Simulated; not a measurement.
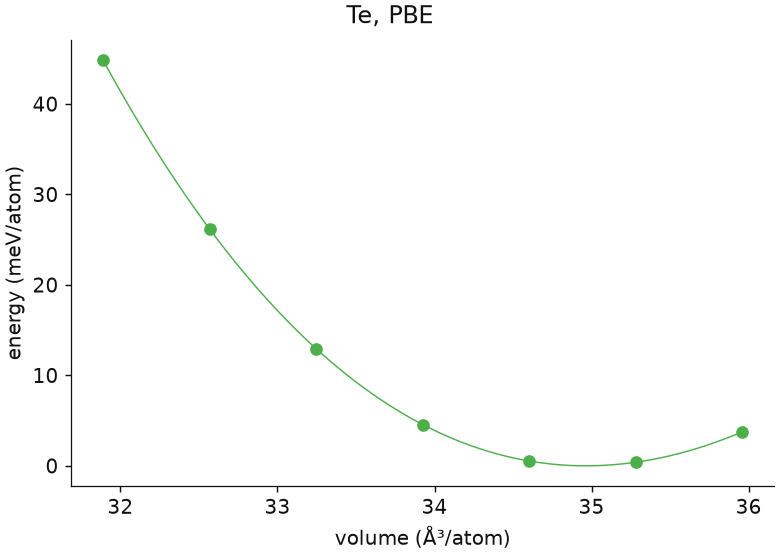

The figure shows the energy against volume for Te, space group P3_121 (No. 152).

The given structure:
```yaml
crystal:
  lattice:
    - [4.45400, 0.00000, 0.00000]
    - [-2.22700, 3.85728, 0.00000]
    - [0.00000, 0.00000, 5.92400]
  atoms:
    - { symbol: Te, position: [0.73100, 0.73100, 0.00000] }
    - { symbol: Te, position: [0.00000, 0.26900, 0.66667] }
    - { symbol: Te, position: [0.26900, 0.00000, 0.33333] }
```

Computed with an electronic-structure code: plane-wave DFT, no spin polarisation; energies at scaled volumes of the given cell, shape and fractions fixed, counted from the fit's minimum, third-order Birch-Murnaghan fit. Level: PBE.

| setting | value |
| --- | --- |
| k mesh | 7×7×5 |
| occupations | Fermi–Dirac |
| smearing width | 0.05 eV |
| potentials | built-in PAW |
| wave cutoff | 420 eV |
| density cutoff | 1680 eV |

This calculation gives: equilibrium volume 34.96 Å³/atom and bulk modulus 44.7 GPa.

Now the level changes from PBE to LDA. Predict the effect.

The equilibrium volume falls from 34.96 to 32.63 Å³/atom (−6.7 %) and the bulk modulus rises from 44.7 to 54.7 GPa (+22 %). As usual, the local density approximation binds more tightly than this gradient-corrected functional.

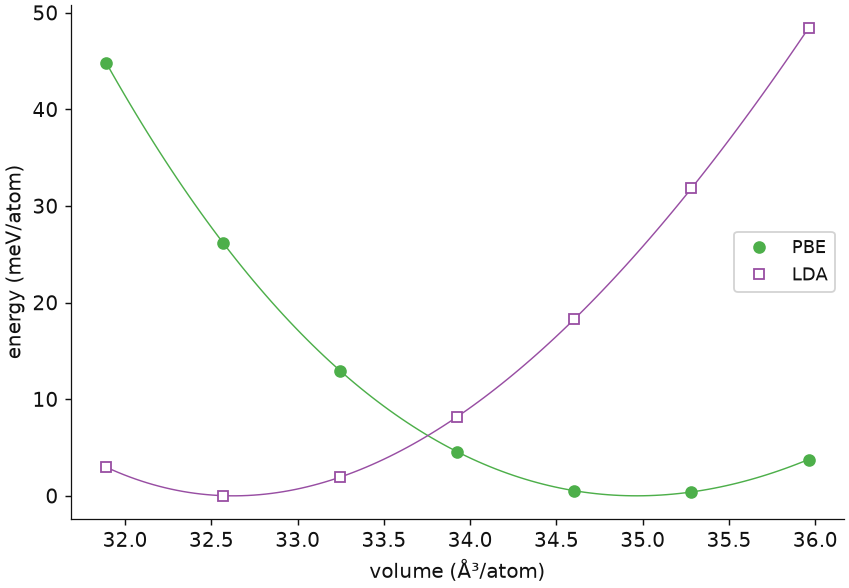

The two results together.

For both, limits of the calculation: the atomic fractions, and in a volume scan the shape, are frozen while scaling, which makes layered, chain and framework solids too stiff.

V0 and the bulk modulus come from third-order Birch–Murnaghan fits.

Wall times with 3 atoms in the input: LDA single point (7 runs), 3.3 to 5.2 s each; PBE single point (7 runs), 3.2 to 5.9 s each; LDA equation of state, 28 s; PBE equation of state, 29 s. They ran on 2 threads of Intel Xeon 6975P-C (Granite Rapids) or Intel Xeon Platinum 8488C (Sapphire Rapids). Each time covers all that its run computed. The hosts were shared with other jobs. The program was a development build.
